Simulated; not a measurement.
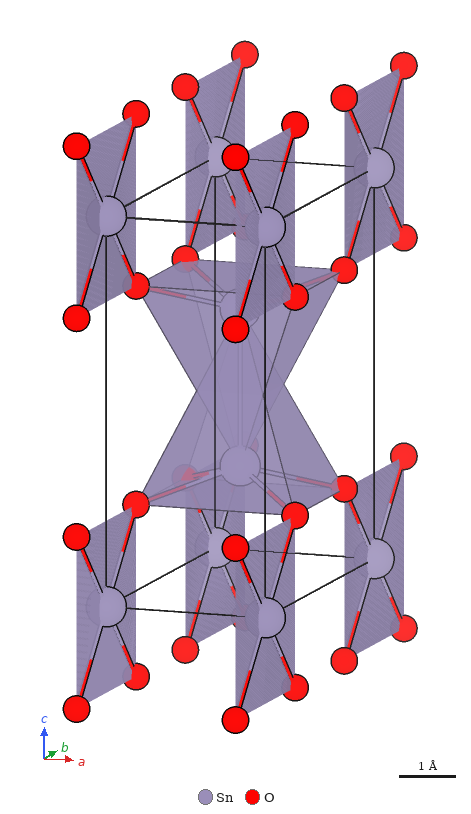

Polyhedral representation of a periodic structure, projected slightly off an axis. One conventional unit cell is framed, with atoms on its boundary repeated. Some neighbours outside the box are added.

Sn3O4, space group Pmmm (No. 47), a = 3.049 Å, b = 5.845 Å, c = 7.196 Å, α = 90.00°, β = 90.00°, γ = 90.00°. The structure was taken from a structure listed in the Materials Project. Earlier steps of the study may have refined or changed the cell and positions. The program was used for an electronic-structure calculation on it.

This one geometry was computed with an electronic-structure code (DFT, plane waves, PAW) at three levels of theory: LDA, r2SCAN and PBE.

Which level gives the highest pressure at this volume, and what does that say about its equilibrium volume?

Answer. Highest: PBE (0.0 GPa), which points to the largest equilibrium volume. Lowest, with the smallest volume: LDA (-6.5 GPa). Levels within 0.5 GPa of each other can't be told apart.

How does the band gap change with the level of theory?

Answer. All levels give a metal.

Collect the results in a table.

Answer.
| level | cutoff (eV) | k-mesh of the run's cell | gap (eV) | pressure (GPa) |
| --- | --- | --- | --- | --- |
| LDA | 420 | 6×6×6 | metal | -6.5 |
| r2SCAN | 500 | 6×6×6 | metal | -4.6 |
| PBE | 420 | 6×6×6 | metal | 0.0 |

Gaps are taken on the k-mesh, the band path or extra points of each run.

Wall time of the runs with 14 atoms in the input: LDA single point, 3.1 min; PBE single point, 3.2 min; r2SCAN single point, 5.2 min. They ran on 4 threads of Arm Neoverse V1. Launch command: `dft run input.yaml --threads 4 --pin off --max-ram 10240MiB --backend cpu --events-out ev --progress --plain --runs-dir out`. The times give a sense of scale, and aren't a controlled comparison. The hosts were shared, so the times are rough. The program was a development build.
